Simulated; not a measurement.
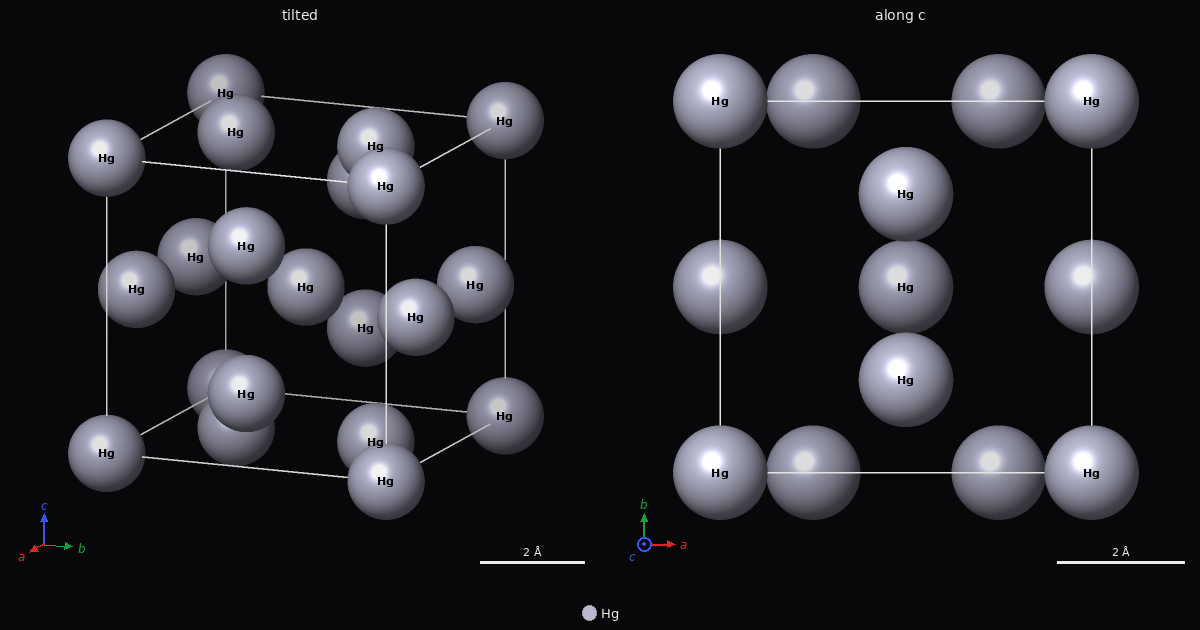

The figure gives a spheres-only picture of the atoms, viewed slightly off an axis and along the c axis. The parallelepiped is the conventional unit cell.

Hg, β-tungsten (A15) type, space group Pm-3n (No. 223), a = 5.855 Å, b = 5.855 Å, c = 5.855 Å, α = 90.00°, β = 90.00°, γ = 90.00°. The initial geometry was a structure listed in the Materials Project. Earlier steps of the study, as a rule a relaxation of our own, may have changed the cell and positions, so they can lie some per cent off the listed ones. It was run through an electronic-structure code as a DFT input.

This one geometry was computed with an electronic-structure code (DFT, plane waves, PAW) at three levels of theory: PBE, PBE with spin-orbit coupling and r2SCAN.

Which level gives the highest pressure at this volume, and what does that say about its equilibrium volume?

Answer. Highest: PBE (2.9 GPa), which points to the largest equilibrium volume. Lowest, with the smallest volume: PBE with spin-orbit coupling (1.3 GPa) and r2SCAN (1.8 GPa). Levels within 0.5 GPa of each other can't be told apart.

How does the band gap change with the level of theory?

Answer. All levels give a metal.

Collect the results in a table.

Answer.
| level | cutoff (eV) | k-mesh of the run's cell | gap (eV) | pressure (GPa) |
| --- | --- | --- | --- | --- |
| PBE | 420 | 4×4×4 | metal | 2.9 |
| PBE with spin-orbit coupling | 420 | 4×4×4 | metal | 1.3 |
| r2SCAN | 500 | 4×4×4 | metal | 1.8 |

Gaps are taken on the k-mesh, the band path or extra points of each run.

Cost: 3 timed runs behind this (inputs of 8 atoms) took 9.8 to 47 s of wall time each, on 4 threads of Arm Neoverse V1. Of these: r2SCAN single point, 9.8 s; PBE band structure, 11 s. Launch command: `dft run input.yaml --threads 4 --pin off --max-ram 5529MiB --backend cpu --events-out ev --progress --plain --runs-dir out`. This isn't a like-for-like benchmark. The hosts were shared with other jobs. The program was a development build.
